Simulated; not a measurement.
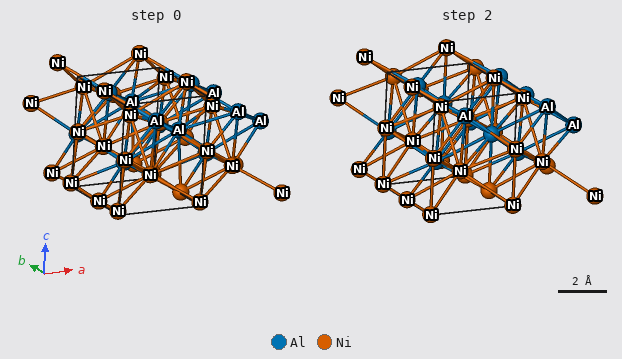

The structure of crystalline Al₃Ni₅ (set up in P1) before (left) and after (right) a relaxation, at one scale.

The picture is a ball-and-stick view of the cell of the calculation, reduced to other axes, repeated 2 × 2 × 1 with one cell outlined, seen slightly off an axis. Lengths and directions refer to the drawn axes.

Case: input fault: a relaxation cut at too few steps.

The calculation used DFT PBE, scalar-relativistic, plane waves, PAW.

The input:
```yaml
crystal:
  lattice:
    - [3.2778494058, -3.7004715487, 0.0]
    - [3.2778494058, 3.7004715487, 0.0]
    - [0.0, 0.0, 3.72527337]
  atoms:
    - { symbol: Al, position: [0.5119519218, 0.559044958, -0.0177826554] }
    - { symbol: Al, position: [0.7948978985, 0.2345541733, 0.5015688515] }
    - { symbol: Al, position: [0.1759323177, 0.7689022005, 0.5032198925] }
    - { symbol: Ni, position: [0.0140119901, 0.033052745, -0.0062447505] }
    - { symbol: Ni, position: [0.0053622419, 0.4960772214, 0.0433366262] }
    - { symbol: Ni, position: [0.4972358698, -0.0032445135, 0.0399799541] }
    - { symbol: Ni, position: [0.2703989518, 0.2546844802, 0.5202596431] }
    - { symbol: Ni, position: [0.7226395007, 0.6841322294, 0.5051884271] }
basis:
  ecutwfc: 420
kpoints:
  mp_grid: { grid: [4, 4, 6] }
hamiltonian:
  xc: pbe
scf:
  occupations: { method: gaussian, width: 0.1 }
output:
  forces: true
  stress: true
  eigenvalues: true
relax:
  adjacent_minimum: "off"
  f_tol: 0.005
  max_steps: 3
  cell: { stress_tol: 0.05 }
```

Launched with:
```bash
dft run input.yaml --threads 2 --pin off --max-ram 5120MiB --backend cpu --events-out ev --progress --plain --runs-dir out
```

Question: What changed between the two?

Answer: The relaxation stopped without meeting its thresholds, so the last structure isn't shown to be converged. It used up its limit of 3 steps. The largest move relative to the cell is that of Al1, 0.30 Å roughly along [2 −1 −3]. By element the largest moves are Al 0.30 Å, Ni 0.22 Å. Cell: a 3.725 → 3.729 Å (+0.1 %), b 4.943 → 5.030 Å (+1.8 %), c 4.943 → 5.024 Å (+1.6 %), α 96.9° → 95.5°. Volume +3.8 %. Some distances before and after: Al1–Ni6 2.184 → 2.504 Å, Al1–Ni7 2.697 → 2.406 Å, Al1–Ni8 2.114 → 2.398 Å, Al2–Ni8 2.293 → 2.565 Å. The space group stays P1 (No. 1). Over 2 geometry steps the energy falls by 202 meV per atom. Largest force component: 3 eV/Å at the start, 0.065 eV/Å at the end. Pressure: 14.77 GPa at the start and 0.06 GPa at the end. Cost: 110 s on 2 threads of Intel(R) Xeon(R) Processor @ 2.50GHz (Skylake/Cascade Lake), with other jobs on the host, peak memory 0.52 GiB.

Limits of the set-up: an element that often carries a moment was run without spin polarisation.
